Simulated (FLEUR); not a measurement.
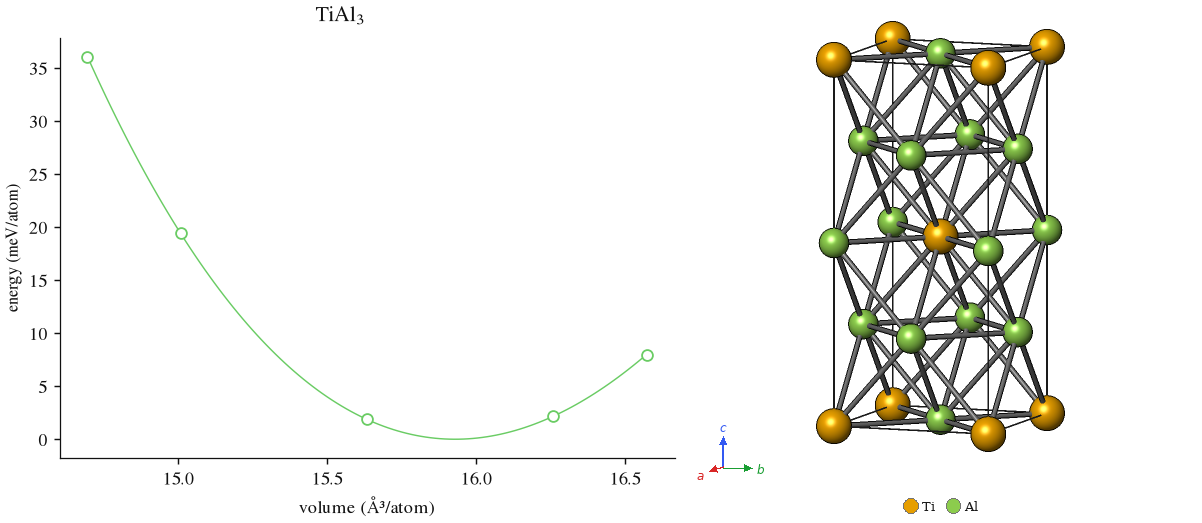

The figure shows the energy against volume for TiAl₃, space group I4/mmm (No. 139). The conventional cell is drawn beside the plot.

Starting cell:
```
CELL_PARAMETERS angstrom
-1.91111 1.91111 4.28067
1.91111 -1.91111 4.28067
1.91111 1.91111 -4.28067
ATOMIC_POSITIONS crystal
Ti 0.00000 0.00000 0.00000
Al 0.25000 0.75000 0.50000
Al 0.75000 0.25000 0.50000
Al 0.50000 0.50000 0.00000
```

Method: all-electron LAPW DFT, no spin polarisation; energies at scaled volumes of the given cell, shape and fractions fixed, counted from the fit's minimum, third-order Birch-Murnaghan fit (FLEUR MaX-R8.1 (later development tree)). Level: PBE.

| setting | value |
| --- | --- |
| k mesh | 10×10×10 |
| occupations | Fermi–Dirac |
| smearing width | 0.05 eV |
| potentials | all electron |
| program settings | basis FLAPW, kmax 4.56 1/bohr |

This calculation gives: equilibrium volume 15.93 Å³/atom and bulk modulus 106 GPa.

Now the level changes from PBE to r2SCAN. What happens?

The equilibrium volume falls from 15.93 to 15.66 Å³/atom (−1.7 %) and the bulk modulus rises from 106 to 115 GPa (+8.5 %).

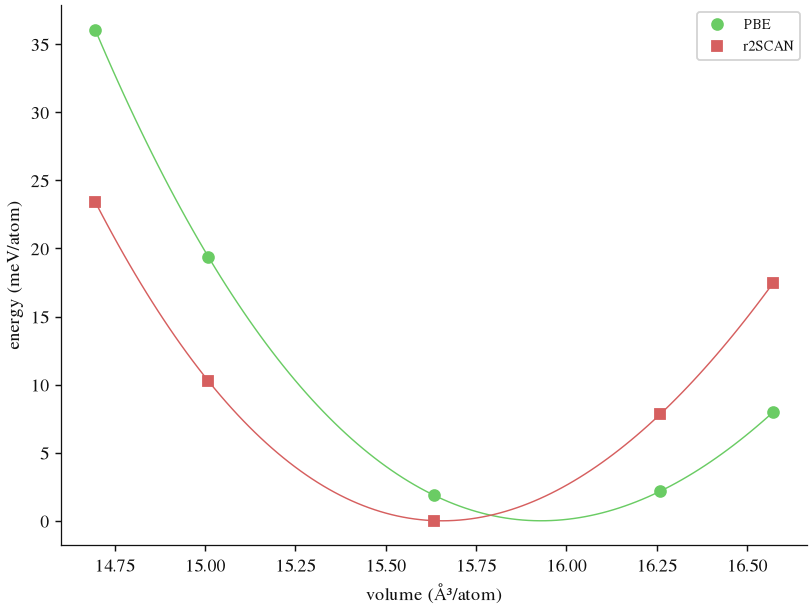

The two results together.

For both, limits of the calculation: the atomic fractions, and in a volume scan the shape, are frozen while scaling, which makes layered, chain and framework solids too stiff.

V0 and the bulk modulus come from third-order Birch–Murnaghan fits.
